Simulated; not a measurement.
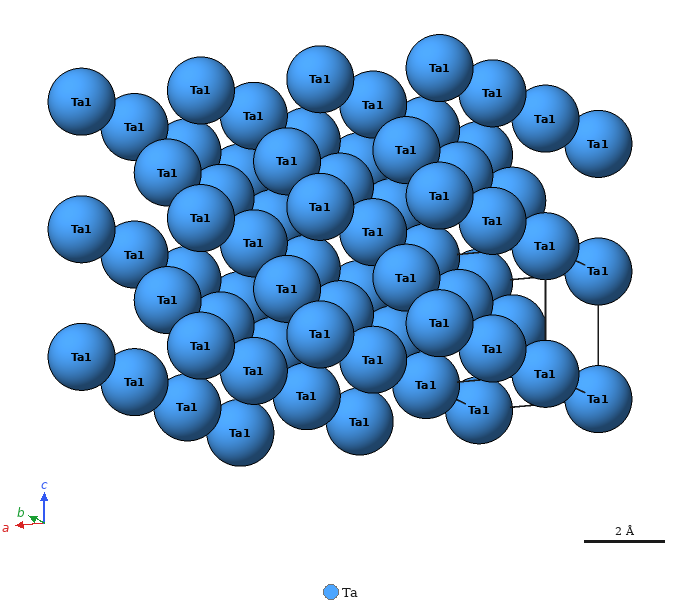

Figure 1. The structure as given in the input (spheres-only view of the cell 2 times as large as that of the calculation, set on its symmetry axes, repeated 3 × 3 × 2, seen at an oblique angle; atoms are numbered from 1 in the order of the input). An atom can appear more than once, as a periodic image.

# What a change does: single-point calculation on Ta

System: Ta (Im-3m, 1 atom in the cell).
Method of the first run: DFT PBEsol, scalar-relativistic, plane waves, PAW, no spin polarisation.

The structure derives from an entry of the Crystallography Open Database. Text and figures count atoms from 1; the logs count them from 0 in places.

The input, the first run:
```yaml
crystal:
  lattice:
    - [-1.65128, 1.65128, 1.65128]
    - [1.65128, -1.65128, 1.65128]
    - [1.65128, 1.65128, -1.65128]
  atoms:
    - { symbol: Ta, position: [0.0, 0.0, 0.0] }
basis:
  ecutwfc: 420
kpoints:
  mp_grid: { grid: [8, 8, 8] }
hamiltonian:
  xc: pbesol
scf:
  occupations: { method: gaussian, width: 0.1 }
output:
  forces: true
  stress: true
  eigenvalues: true
```

Command:
```bash
dft run input.yaml --threads 4 --pin off --max-ram 10240MiB --backend cpu --events-out ev --progress --plain --runs-dir out
```

Hardware: 4 threads of Intel Xeon @ 2.50GHz (Skylake/Cascade Lake), 189 GiB of memory available, shared host.

Output, shortened to warnings, some set-up lines, iterations and results (the first run):
```
Basis set: ecut = 420 eV, 369 PW (Γ), exchange–correlation on 40×40×40 points (8 copies of the dense FFT grid, shifted against one another)
Symmetry: 48 space group operations
k-points: 29 of 512
Initial density: superposition of atomic densities (neutral atoms: chi_scale 0, normalization atom), corrected by the library's trained network
[...]
SCF iter   1: F=—  HF=-9806.522884 eV  |F-HF|=—  |Δ(HF+E_count)|=         —  Δρ=3.40e-3  dr2=1.01e-3  ethr=1.77e-3  ⟨swp⟩=5.1  Hψ=1790  notcnv=0
SCF iter   2: F=—  HF=-9806.522412 eV  |F-HF|=—  |Δ(HF+E_count)|=   4.72e-4  Δρ=1.43e-3  dr2=1.38e-4  ethr=7.75e-6  ⟨swp⟩=2.1  Hψ=643  notcnv=0
SCF iter   3: F=—  HF=-9806.522425 eV  |F-HF|=—  |Δ(HF+E_count)|=   1.26e-5  Δρ=2.34e-4  dr2=3.03e-6  ethr=1.06e-6  ⟨swp⟩=1.2  Hψ=322  notcnv=0
SCF iter   4: F=—  HF=-9806.522426 eV  |F-HF|=—  |Δ(HF+E_count)|=   1.52e-6  Δρ=2.16e-5  dr2=6.78e-8  ethr=2.33e-8  ⟨swp⟩=2.4  Hψ=433  notcnv=0
SCF iter   5: F=-9806.522426 eV  HF=-9806.522426 eV  |F-HF|=1.22e-10  |Δ(HF+E_count)|=   3.78e-8  Δρ=3.97e-6  dr2=1.14e-9  ethr=5.21e-10  ⟨swp⟩=2.1  Hψ=489  notcnv=0
SCF iter   6: F=-9806.522426 eV  HF=-9806.522426 eV  |F-HF|=1.36e-10  |Δ(HF+E_count)|=  2.75e-10  Δρ=9.99e-7  dr2=1.59e-10  ethr=8.80e-12  ⟨swp⟩=2.1  Hψ=1074  notcnv=0
SCF 1 converged in 6 iterations: F = -9806.522426 eV  dr2 = 1.59e-10
SCF converged after 6 iterations
Free energy (F): -9806.522426 eV
Harris-Foulkes:  -9806.522426 eV  (|F-HF|=1.36e-10)
Internal energy: -9806.518764 eV  (E = F + TS)
E sigma→0 (E₀):  -9806.520595 eV
Entropy (-TS):   -0.003662 eV (-3.662 meV/atom)
Fermi energy:    18.485286 eV
--- Per-component energies (eV) ---
  E_band       = -105.011929
  E_kinetic    = 365.940805
  E_local      = -550.520325  (includes V_loc(G=0)·N_el)
  E_nonlocal   = 17.737531
  E_hartree    = 190.361248
  E_xc         = -216.860051
  E_vxc        = -203.660682  (∫ρ·V_xc dr)
  E_paw        = -8272.580330  (= ΣΔE_a)
  E_vpaw       = -115.232235  (= ΣTr[D̂ρ^β])
  E_aug_tail   = 0.000155  (compensation charges beyond the density's cutoff)
  E_ewald      = -1340.811443
  E_core_change = 0.213646  (= ΣΔE_core)
  E_smearing   = -0.003662  (= −TS)
  E_closure    = 0.000000  (closes the sum)
  Σ components = -9806.522426   (vs F -9806.522426, Δ=0.00e0)
--- Forces (eV/Å), atoms counted from 1 ---
  atom   1  Ta    -0.00000000     0.00000000     0.00000000
  max |Σ_I F_I| component: 3.29e-32 eV/Å
--- Stress (GPa, compression-positive) ---
       -5.870292      -0.000000       0.000000
       -0.000000      -5.870292       0.000000
        0.000000      -0.000000      -5.870292
  P = ⅓ Tr σ = -5.8703 GPa (-58.703 kbar)
```

The input of the second run differs as follows (lines with − go, lines with + come):
```diff
-    - [-1.65128, 1.65128, 1.65128]
-    - [1.65128, -1.65128, 1.65128]
-    - [1.65128, 1.65128, -1.65128]
+    - [-1.6402597623, 1.6402597623, 1.6402597623]
+    - [1.6402597623, -1.6402597623, 1.6402597623]
+    - [1.6402597623, 1.6402597623, -1.6402597623]
-  mp_grid: { grid: [8, 8, 8] }
+  mp_grid: { grid: [18, 18, 18] }
+  mixing: { algorithm: broyden, beta: 0.2 }
```

Predict how the results change.

With the same functional and potentials, the second run lies 19.0 meV per atom higher (other lines of the input change too). The pressure goes from −5.87 to −0.02 GPa. The volume per atom goes from 18.01 to 17.65 Å³. The number of SCF iterations is the same. The irreducible k-points go from 29 to 195.

Output, shortened to warnings, some set-up lines, iterations and results (the second run):
```
Basis set: ecut = 420 eV, 369 PW (Γ), exchange–correlation on 40×40×40 points (8 copies of the dense FFT grid, shifted against one another)
Symmetry: 48 space group operations
k-points: 195 of 5832
Initial density: superposition of atomic densities (neutral atoms: chi_scale 0, normalization atom), corrected by the library's trained network
[...]
SCF iter   1: F=—  HF=-9806.503579 eV  |F-HF|=—  |Δ(HF+E_count)|=         —  Δρ=2.27e-3  dr2=2.53e-4  ethr=1.77e-3  ⟨swp⟩=5.2  Hψ=12041  notcnv=0
SCF iter   2: F=—  HF=-9806.503301 eV  |F-HF|=—  |Δ(HF+E_count)|=   2.78e-4  Δρ=1.71e-3  dr2=1.36e-4  ethr=1.95e-6  ⟨swp⟩=2.1  Hψ=4633  notcnv=0  κ⁻¹=1.0e0(r=1)
SCF iter   3: F=—  HF=-9806.503371 eV  |F-HF|=—  |Δ(HF+E_count)|=   6.96e-5  Δρ=6.56e-4  dr2=1.87e-5  ethr=1.05e-6  ⟨swp⟩=1.0  Hψ=2085  notcnv=0  κ⁻¹=5.9e-2(r=2)
SCF iter   4: F=—  HF=-9806.503382 eV  |F-HF|=—  |Δ(HF+E_count)|=   1.15e-5  Δρ=1.13e-4  dr2=1.04e-6  ethr=1.44e-7  ⟨swp⟩=1.0  Hψ=2085  notcnv=0  κ⁻¹=5.8e-3(r=3)
SCF iter   5: F=—  HF=-9806.503382 eV  |F-HF|=—  |Δ(HF+E_count)|=   1.51e-7  Δρ=3.67e-5  dr2=1.73e-7  ethr=7.99e-9  ⟨swp⟩=1.9  Hψ=2930  notcnv=0  κ⁻¹=2.5e-5(r=4)
SCF iter   6: F=-9806.503382 eV  HF=-9806.503382 eV  |F-HF|=4.56e-8  |Δ(HF+E_count)|=   3.48e-8  Δρ=1.71e-5  dr2=5.07e-8  ethr=7.69e-10  ⟨swp⟩=5.6  Hψ=9062  notcnv=0
SCF 1 converged in 6 iterations: F = -9806.503382 eV  dr2 = 5.07e-8
SCF converged after 6 iterations
Stability not checked: this state was not tested for a lower state beside it, because the mixer in use, unlike msr1, does not test its closes by its own steps (another_mixer; see scf.mixing.algorithm and scf.lower_state_search)
Free energy (F): -9806.503382 eV
Harris-Foulkes:  -9806.503382 eV  (|F-HF|=4.56e-8)
Internal energy: -9806.497433 eV  (E = F + TS)
E sigma→0 (E₀):  -9806.500408 eV
Entropy (-TS):   -0.005949 eV (-5.949 meV/atom)
Fermi energy:    18.909670 eV
--- Per-component energies (eV) ---
  E_band       = -99.476710
  E_kinetic    = 366.765571
  E_local      = -538.585221  (includes V_loc(G=0)·N_el)
  E_nonlocal   = 17.808262
  E_hartree    = 186.982220
  E_xc         = -217.172619
  E_vxc        = -204.060261  (∫ρ·V_xc dr)
  E_paw        = -8272.689620  (= ΣΔE_a)
  E_vpaw       = -115.363608  (= ΣTr[D̂ρ^β])
  E_aug_tail   = 0.000137  (compensation charges beyond the density's cutoff)
  E_ewald      = -1349.819810
  E_core_change = 0.213646  (= ΣΔE_core)
  E_smearing   = -0.005949  (= −TS)
  E_closure    = 0.000000  (closes the sum)
  Σ components = -9806.503382   (vs F -9806.503382, Δ=0.00e0)
--- Forces (eV/Å), atoms counted from 1 ---
  atom   1  Ta    -0.00000000     0.00000000     0.00000000
  max |Σ_I F_I| component: 8.22e-32 eV/Å
--- Stress (GPa, compression-positive) ---
       -0.016416      -0.000000      -0.000000
       -0.000000      -0.016416      -0.000000
        0.000000      -0.000000      -0.016416
  P = ⅓ Tr σ = -0.0164 GPa (-0.164 kbar)
```

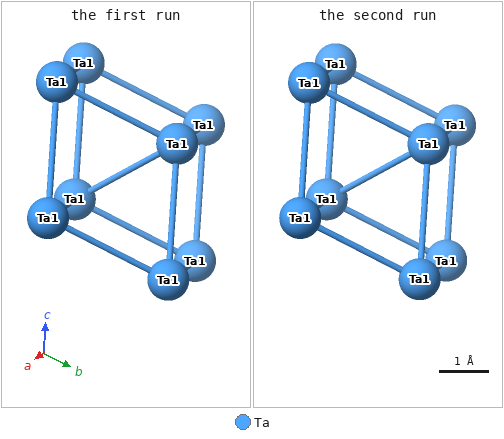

Figure 2. The two input geometries at one scale (ball-and-stick view of the cell of the calculation, seen slightly off an axis). The atoms keep their places relative to the cell (all moves are under 0.005 Å). Cell: a = b = c 2.860 → 2.841 Å (−0.7 %). Volume −2.0 %. Among the contacts that change: Ta1–Ta1 2.860 → 2.841 Å.

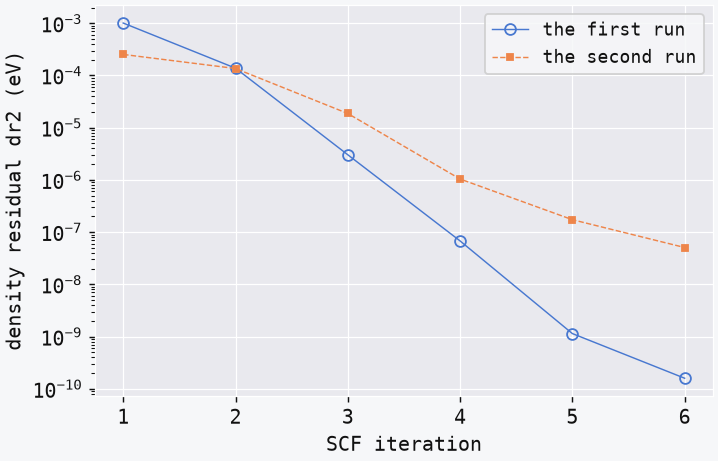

Figure 3. Convergence of the two runs: density residual dr2 against the SCF iteration. The first run takes 6 iterations in all, and the second run takes 6.

The two runs side by side:

| quantity | the first run | the second run |
| --- | --- | --- |
| outcome | converged | converged |
| free energy per atom (eV) | −9806.5224 | −9806.5034 |
| energy per atom, smearing taken to zero (eV) | −9806.5206 | −9806.5004 |
| gap on the mesh (eV) | 0.00 | 0.00 |
| pressure (GPa) | −5.87 | −0.02 |
| volume per atom (Å³) | 18.01 | 17.65 |
| largest force (eV/Å) | 0.000 | 0.000 |
| SCF iterations | 6 | 6 |
| irreducible k-points | 29 | 195 |
| plane waves at Γ | 369 | 369 |
| wall time (shared host) | 0.91 s | 1.9 s |

For both runs: Spin–orbit coupling is left out, which matters for Ta. For the first run: The cell is under a tension of 5.9 GPa at this level, so it is not at its volume of zero pressure.
